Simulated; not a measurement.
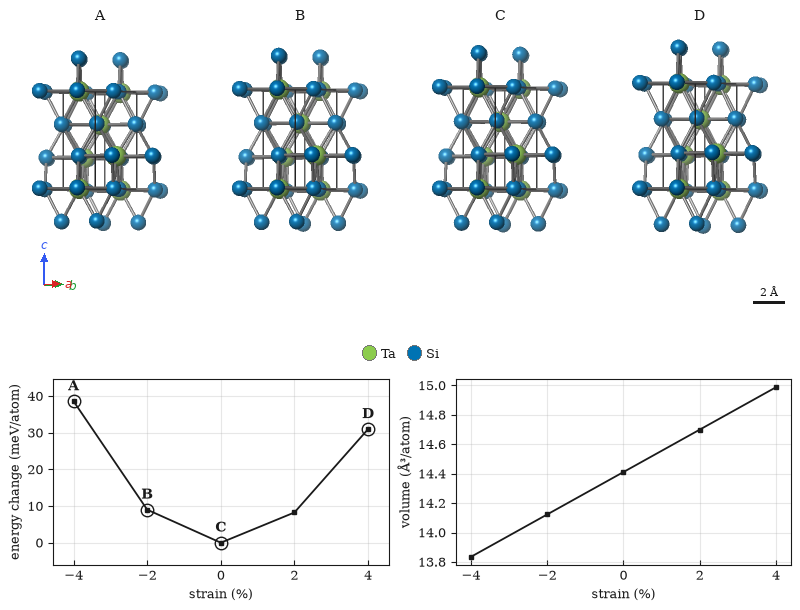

Members of a series of calculations on solid TaSi2 (set up in P6_422), marked on the first curve. A ball-and-stick model of the cell of the calculation, seen from a free direction.

Computed with DFT r2SCAN, scalar-relativistic, plane waves, PAW. Settings: plane-wave cutoff 500 eV; k-point mesh 12 × 12 × 6; occupations gaussian; smearing width 0.1 eV; no spin polarisation.

Question: Describe the series.

Answer: Strain along c alone, the other axes held, atoms relaxed. A (strain −4.0 %): energy change 38.6 meV/atom, volume 13.83 Å³ per atom. B (strain −2.0 %): energy change 9.0 meV/atom, volume 14.12 Å³ per atom. C (strain 0.0 %): energy change 0.0 meV/atom, volume 14.41 Å³ per atom. D (strain 4.0 %): energy change 31.0 meV/atom, volume 14.99 Å³ per atom. The rest compares A with D. The drawn cell changes as follows: a = b unchanged at 4.780 Å, c 6.293 → 6.817 Å (+8.3 %); the volume changes by +8.3 %. Among the bonded contacts that change: Si–Si 2.468 → 2.628 Å, Si–Ta 2.534 → 2.674 Å, Si–Si 2.601 → 2.641 Å.

Wall-clock times with 9 atoms in the input, where recorded: r2SCAN single point, 23 s; r2SCAN relaxation (4 runs), 69 to 78 s each. They ran on 2 threads of Intel Xeon Platinum 8375C (Ice Lake). This isn't a like-for-like benchmark. The hosts were shared, and the program was a development build.
